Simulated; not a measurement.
**SiO$_{2}$: band-structure calculation (part 2 of 2)**

The same run, continued: SiO$_{2}$ (P2₁3, 24 atoms in the cell); DFT LDA, scalar-relativistic, plane waves, PAW, no spin polarisation; cutoff 420 eV, 4×4×4 k-mesh, Gaussian smearing of 0.02 eV. The structure derives from an entry of the Crystallography Open Database.

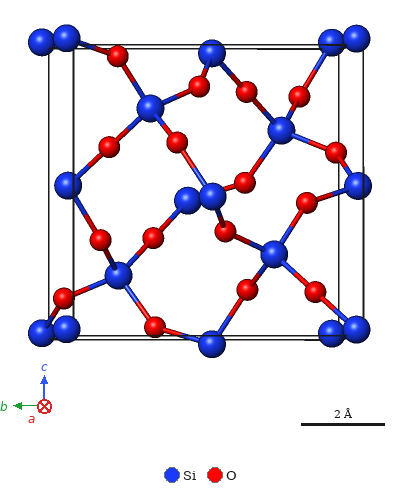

**Figure 1.** The input geometry (ball-and-stick view of the cell of the calculation, seen at an oblique angle). An atom can appear more than once, as a periodic image.

### Output, continued
```
  k-point 2: bands = ["-18.0763", "-18.0763", "-17.3892", "-17.3892", "-17.3780", "-17.3780", "-16.5540", "-16.5540", "-16.1850", "-16.1850", "-16.1747", "-16.1747", "-16.1550", "-16.1550", "-16.1538", "-16.1538", "-8.0937", "-8.0937", "-6.6992", "-6.6992", "-6.5046", "-6.5046", "-5.3358", "-5.3358", "-4.6626", "-4.6626", "-4.5918", "-4.5918", "-4.3007", "-4.3007", "-4.2375", "-4.2375", "-2.2120", "-2.2120", "-2.1779", "-2.1779", "-1.9077", "-1.9077", "-1.5956", "-1.5956", "-1.4234", "-1.4234", "-1.3308", "-1.3308", "-1.1672", "-1.1672", "-1.0627", "-1.0627", "-1.0254", "-1.0254", "-0.5495", "-0.5495", "-0.3750", "-0.3750", "-0.0005", "-0.0005", "0.1515", "0.1515", "0.3705", "0.3705", "0.5307", "0.5307", "0.5458", "0.5458", "7.5854", "7.5854", "9.6261", "9.6261", "9.8648", "9.8648", "10.0259", "10.0259", "10.2168", "10.2168", "10.3926", "10.3926", "10.6729", "10.6729", "10.9610", "10.9610", "11.2600", "11.2600", "11.6049", "11.6049", "11.7274", "11.7274", "12.1801", "12.1801", "12.6175", "12.6175", "12.7394", "12.7394", "13.1537", "13.1537", "13.5412", "13.5412", "13.7590", "13.7590", "13.8674", "13.8674", "14.4481", "14.4481", "14.4712", "14.4712", "15.0030", "15.0030", "15.1410", "15.1410", "15.8339", "15.8339", "16.1050", "16.1050", "16.3013", "16.3013", "16.7267", "16.7267", "17.1941", "17.1941", "17.5204", "17.5204", "17.7317", "17.7317", "18.0170", "18.0170"]
  k-point 10: bands = ["-17.8737", "-17.8737", "-17.8737", "-17.8737", "-16.8537", "-16.8537", "-16.8537", "-16.8537", "-16.1606", "-16.1606", "-16.1606", "-16.1606", "-16.1443", "-16.1443", "-16.1443", "-16.1443", "-7.7039", "-7.7039", "-7.7039", "-7.7039", "-5.3939", "-5.3939", "-5.3939", "-5.3939", "-4.6298", "-4.6298", "-4.6298", "-4.6298", "-4.5130", "-4.5130", "-4.5130", "-4.5130", "-2.3062", "-2.3062", "-2.3062", "-2.3062", "-1.5951", "-1.5951", "-1.5951", "-1.5951", "-1.4245", "-1.4245", "-1.4245", "-1.4245", "-0.9766", "-0.9766", "-0.9766", "-0.9766", "-0.9414", "-0.9414", "-0.9414", "-0.9414", "-0.1581", "-0.1581", "-0.1581", "-0.1581", "0.0619", "0.0619", "0.0619", "0.0619", "0.7727", "0.7727", "0.7727", "0.7727", "8.8153", "8.8153", "8.8153", "8.8153", "9.3200", "9.3200", "9.3200", "9.3200", "9.9524", "9.9524", "9.9524", "9.9524", "10.8742", "10.8742", "10.8742", "10.8742", "11.1170", "11.1170", "11.1170", "11.1170", "12.3151", "12.3151", "12.3151", "12.3151", "13.0093", "13.0093", "13.0093", "13.0093", "13.5941", "13.5941", "13.5941", "13.5941", "14.2938", "14.2938", "14.2938", "14.2938", "14.9637", "14.9637", "14.9637", "14.9637", "15.3612", "15.3612", "15.3612", "15.3612", "15.6602", "15.6602", "15.6602", "15.6602", "16.0627", "16.0627", "16.0627", "16.0627", "16.7583", "16.7583", "16.7583", "16.7583", "17.9629", "17.9629", "17.9629", "17.9629"]
--- Löwdin populations: 24 sites ---
  site symbol       q [e]
     0     Si      2.2293
     1     Si      2.2293
     2     Si      2.2293
     3     Si      2.2293
     4     Si      2.2273
     5     Si      2.2273
     6     Si      2.2273
     7     Si      2.2273
     8      O      6.7776
     9      O      6.7776
    10      O      6.7776
    11      O      6.7776
    12      O      6.7738
    13      O      6.7738
    14      O      6.7738
    15      O      6.7738
    16      O      6.7738
    17      O      6.7738
    18      O      6.7738
    19      O      6.7738
    20      O      6.7738
    21      O      6.7738
    22      O      6.7738
    23      O      6.7738
  spilling = 0.013888 (of n_electrons = 128.000000)
```

### File populations.tsv
```
# site	symbol	l	j	q
# orbitals = lowdin
# n_electrons = 128.000000
# spilling = 0.013888
0	Si	0_3S	-	0.688748
0	Si	1_3P	-	1.540506
1	Si	0_3S	-	0.688748
1	Si	1_3P	-	1.540506
2	Si	0_3S	-	0.688748
2	Si	1_3P	-	1.540506
3	Si	0_3S	-	0.688748
3	Si	1_3P	-	1.540506
4	Si	0_3S	-	0.689632
4	Si	1_3P	-	1.537689
5	Si	0_3S	-	0.689632
5	Si	1_3P	-	1.537689
6	Si	0_3S	-	0.689632
6	Si	1_3P	-	1.537689
7	Si	0_3S	-	0.689632
7	Si	1_3P	-	1.537689
8	O	0_2S	-	1.566509
8	O	1_2P	-	5.211053
9	O	0_2S	-	1.566509
9	O	1_2P	-	5.211053
10	O	0_2S	-	1.566509
10	O	1_2P	-	5.211053
11	O	0_2S	-	1.566509
11	O	1_2P	-	5.211053
12	O	0_2S	-	1.588178
12	O	1_2P	-	5.185643
13	O	0_2S	-	1.588178
13	O	1_2P	-	5.185643
14	O	0_2S	-	1.588178
14	O	1_2P	-	5.185643
15	O	0_2S	-	1.588178
15	O	1_2P	-	5.185643
16	O	0_2S	-	1.588178
16	O	1_2P	-	5.185643
17	O	0_2S	-	1.588178
17	O	1_2P	-	5.185643
18	O	0_2S	-	1.588178
18	O	1_2P	-	5.185643
19	O	0_2S	-	1.588178
19	O	1_2P	-	5.185643
20	O	0_2S	-	1.588178
20	O	1_2P	-	5.185643
21	O	0_2S	-	1.588178
21	O	1_2P	-	5.185643
22	O	0_2S	-	1.588178
22	O	1_2P	-	5.185643
23	O	0_2S	-	1.588178
23	O	1_2P	-	5.185643
```

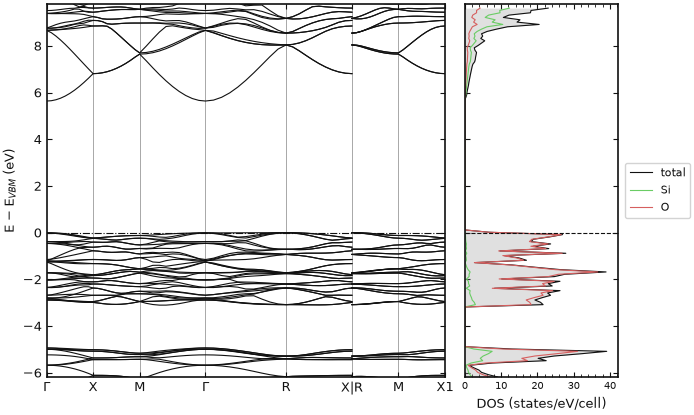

**Figure 2.** Band structure along Γ–X–M–Γ–R–X|R–M–X1 and density of states (projected on Löwdin-orthogonalised atomic shells), with energies from the valence-band top. There is a gap of 5.64 eV on this path, direct, at Γ.

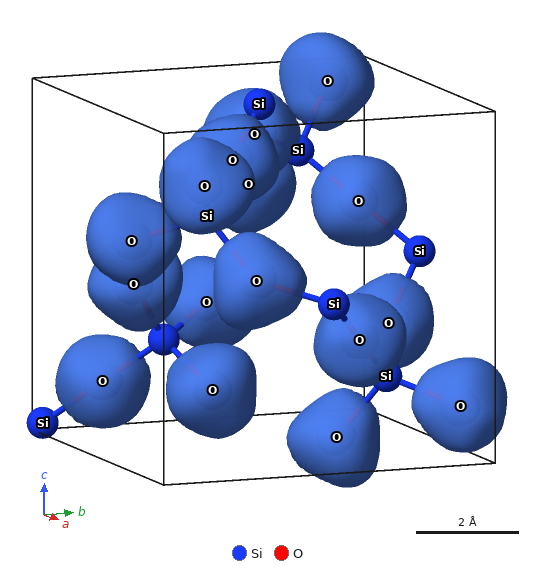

**Figure 3.** Isosurface of the ELF at 0.7 (blue), seen slightly off an axis. Core shells and regions of very low density are left out. Sticks mark near contacts. The outline is the cell set on symmetry axes. Profiles from the grid: Si–O (1.60 Å): the ELF peaks at about 0.85 between the atoms, which marks a shared but strongly polarised pair. The fields are those of the smooth PAW valence density.

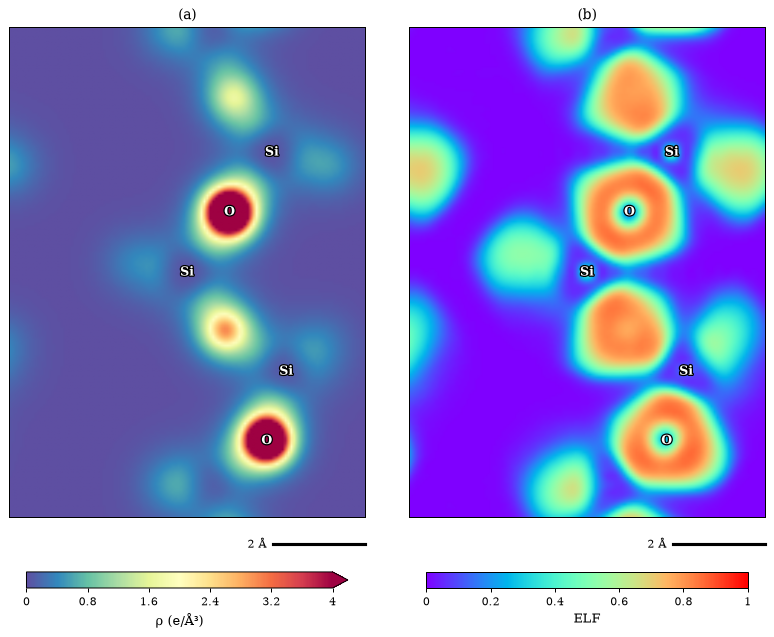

**Figure 4.** (a) valence pseudo-density; (b) electron localisation function on the (101) plane of the conventional cell. The section cuts through Si and O sites. Si–O (1.60 Å): ρ is about 1.3 e/Å³ halfway; the ELF peaks at about 0.85 between the atoms, which marks a shared but strongly polarised pair. The density dies away to nearly zero in the voids.

The run was set up as follows.

### The input
```yaml
crystal:
  lattice:
    - [7.05028803, 0.0, 0.0]
    - [0.0, 7.05028803, 0.0]
    - [0.0, 0.0, 7.05028803]
  atoms:
    - { symbol: Si, position: [0.2837569155, 0.2837569155, 0.2837569155] }
    - { symbol: Si, position: [0.2162430845, 0.7162430845, 0.7837569155] }
    - { symbol: Si, position: [0.7837569155, 0.2162430845, 0.7162430845] }
    - { symbol: Si, position: [0.7162430845, 0.7837569155, 0.2162430845] }
    - { symbol: Si, position: [1.0220656142, 1.0220656142, 1.0220656142] }
    - { symbol: Si, position: [0.4779343858, -0.0220656142, 0.5220656142] }
    - { symbol: Si, position: [0.5220656142, 0.4779343858, -0.0220656142] }
    - { symbol: Si, position: [-0.0220656142, 0.5220656142, 0.4779343858] }
    - { symbol: O, position: [0.1527558841, 0.1527558841, 0.1527558841] }
    - { symbol: O, position: [0.3472441159, 0.8472441159, 0.6527558841] }
    - { symbol: O, position: [0.6527558841, 0.3472441159, 0.8472441159] }
    - { symbol: O, position: [0.8472441159, 0.6527558841, 0.3472441159] }
    - { symbol: O, position: [0.6391200602, 0.6644170582, 0.0379145809] }
    - { symbol: O, position: [0.8608799398, 0.3355829418, 0.5379145809] }
    - { symbol: O, position: [0.1391200602, 0.8355829418, 0.9620854191] }
    - { symbol: O, position: [0.3608799398, 0.1644170582, 0.4620854191] }
    - { symbol: O, position: [0.0379145809, 0.6391200602, 0.6644170582] }
    - { symbol: O, position: [0.5379145809, 0.8608799398, 0.3355829418] }
    - { symbol: O, position: [0.9620854191, 0.1391200602, 0.8355829418] }
    - { symbol: O, position: [0.4620854191, 0.3608799398, 0.1644170582] }
    - { symbol: O, position: [0.6644170582, 0.0379145809, 0.6391200602] }
    - { symbol: O, position: [0.3355829418, 0.5379145809, 0.8608799398] }
    - { symbol: O, position: [0.8355829418, 0.9620854191, 0.1391200602] }
    - { symbol: O, position: [0.1644170582, 0.4620854191, 0.3608799398] }
basis:
  ecutwfc: 420
kpoints:
  mp_grid: { grid: [4, 4, 4] }
  band_path:
    path:
      - [[0.0, 0.0, 0.0], [0.0, 0.5, 0.0], [0.5, 0.5, 0.0], [0.0, 0.0, 0.0], [0.5, 0.5, 0.5], [0.0, 0.5, 0.0]]
      - [[0.5, 0.5, 0.5], [0.5, 0.5, 0.0], [0.5, 0.0, 0.0]]
    npoints: 10
hamiltonian:
  xc: lda
scf:
  occupations: { method: gaussian, width: 0.02 }
  n_extra_bands: 60
output:
  forces: true
  stress: true
  eigenvalues: true
  populations: true
  dos: { projected: true, de: 0.02, nscf_kmesh: { grid: [6, 6, 6] } }
  bader: false
  write_density: true
  write_potential: true
  elf: true
  volumetric_format: npy
```

Run as:
```bash
dft run input.yaml --threads 4 --pin off --max-ram 10240MiB --backend cpu --events-out ev --progress --plain --runs-dir out
```

### Key numbers

```json
{"quantity": "outcome", "value": "converged"}
{"quantity": "space group (tolerance 0.01 Å)", "value": "P2₁3 (198)"}
{"quantity": "electrons treated", "value": "128"}
{"quantity": "free energy", "value": "−13781.3901 eV"}
{"quantity": "Fermi energy", "value": "3.592 eV"}
{"quantity": "gap on the k-point mesh", "value": "5.64 eV"}
{"quantity": "gap on the band path", "value": "5.64 eV"}
{"quantity": "pressure", "value": "−0.04 GPa"}
{"quantity": "largest force (length of the vector)", "value": "0.004 eV/Å"}
{"quantity": "hardware", "value": "4 threads of Oxide Virtual Turin-like (Zen 5), 32 GiB of memory available, shared host"}
{"quantity": "wall time", "value": "59 s (CPU time 3.8 min)"}
{"quantity": "peak memory", "value": "2.4 GiB"}
```
